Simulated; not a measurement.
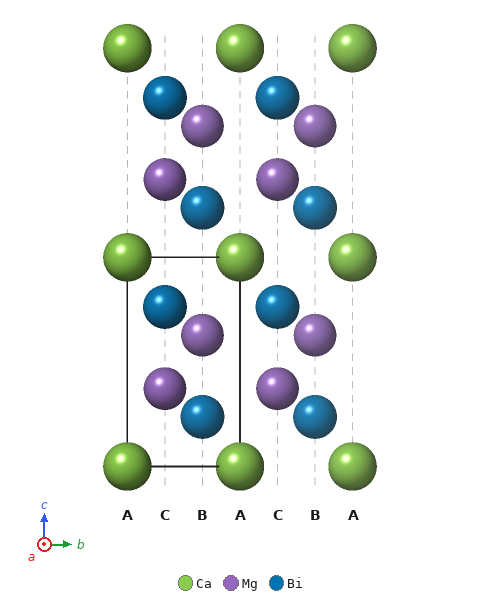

Projection along an edge of the hexagonal mesh, stacking direction c upwards. The dashed lines mark the three columns A (0, 0), B (1/3, 2/3) and C (2/3, 1/3). The sequence starts with the first layer at or above the cell's origin.

The compound is CaMg2Bi2, taken as coordinates from a relaxation with DFT PBE+D3(BJ), scalar-relativistic, plane waves, PAW.

Read off the stacking sequence over one period.

Ca(A) – Bi(B) – Mg(C) – Mg(B) – Bi(C) (five layers in 7.58 Å).

Heights of the layers:

```json
{"layer": "1", "atoms (column)": "Ca(A)", "height (Å)": "0.00", "to next (Å)": "1.80"}
{"layer": "2", "atoms (column)": "Bi(B)", "height (Å)": "1.80", "to next (Å)": "1.02"}
{"layer": "3", "atoms (column)": "Mg(C)", "height (Å)": "2.82", "to next (Å)": "1.94"}
{"layer": "4", "atoms (column)": "Mg(B)", "height (Å)": "4.76", "to next (Å)": "1.02"}
{"layer": "5", "atoms (column)": "Bi(C)", "height (Å)": "5.78", "to next (Å)": "1.80"}
```

Time and hardware: the PBE+D3(BJ) cell relaxation behind this (5 atoms in its input) took 83 s of wall time on one thread of Arm Neoverse V1. The host was shared, and the program was a development build.
